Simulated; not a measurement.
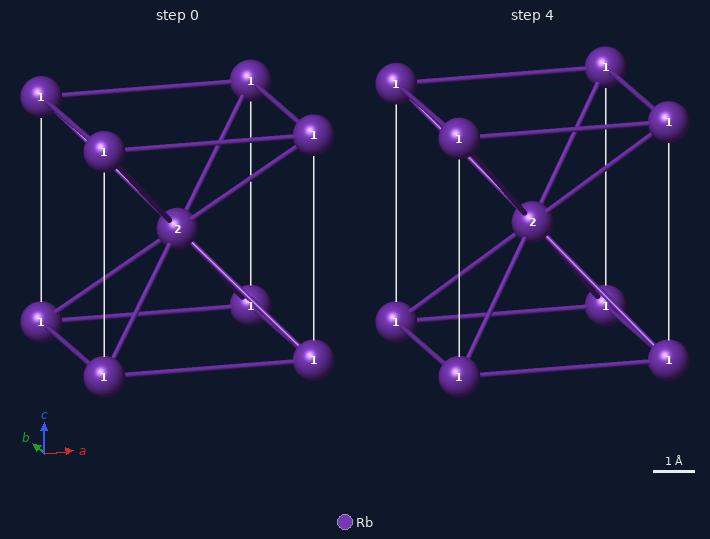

The structure of solid Rb (set up in I4/mmm) before (left) and after (right) a relaxation, at one scale.

The picture is a ball-and-stick view of the cell of the calculation, seen slightly off an axis.

Case: biaxial strain in the a-b plane of -4.0 %; c and atoms relaxed.

These are results of DFT PBEsol, scalar-relativistic, plane waves, PAW, not measurements.

Input
```yaml
crystal:
  lattice:
    - [5.3489741983, 0.0, 0.0]
    - [0.0, 5.3489741983, 0.0]
    - [0.0, 0.0, 5.7055724782]
  atoms:
    - { symbol: Rb, position: [0.0, 0.0, 0.0] }
    - { symbol: Rb, position: [0.5, 0.5, 0.5] }
basis:
  ecutwfc: 420
kpoints:
  mp_grid: { grid: [10, 10, 10] }
hamiltonian:
  xc: pbesol
scf:
  occupations: { method: gaussian, width: 0.1 }
output:
  forces: true
  stress: true
  eigenvalues: true
relax:
  adjacent_minimum: "off"
  f_tol: 0.008
  max_steps: 40
  cell: { stress_tol: 0.015, fix: [a, b, gamma] }
```

Run as
```bash
dft run input.yaml --threads 1 --pin off --max-ram 2560MiB --backend cpu --events-out ev --progress --plain --runs-dir out
```

**Summarise the run.**

The energy falls by 2.9 meV per atom in 3 accepted moves (4 points after the start). All forces vanish by symmetry, so only the cell relaxes. Pressure: 0.18 GPa at the start and 0.00 GPa at the end. At 1 point the geometry stayed and the basis and grid were re-selected for the new cell (energy shift of less than 0.05 meV per atom at most each time). No atom moves by more than 0.005 Å relative to the cell. Cell: a = b unchanged at 5.349 Å, c 5.706 → 6.041 Å (+5.9 %). Volume +5.9 %. Some distances before and after: Rb1–Rb2 4.738 → 4.840 Å. The space group stays I4/mmm (No. 139).

Timing: the PBEsol cell relaxation behind this (2 atoms in its input) needed 2 min (wall time) on one thread of Arm Neoverse N1, with a peak memory of 0.54 GiB. The host was shared, so the time is rough. The program was a development build.
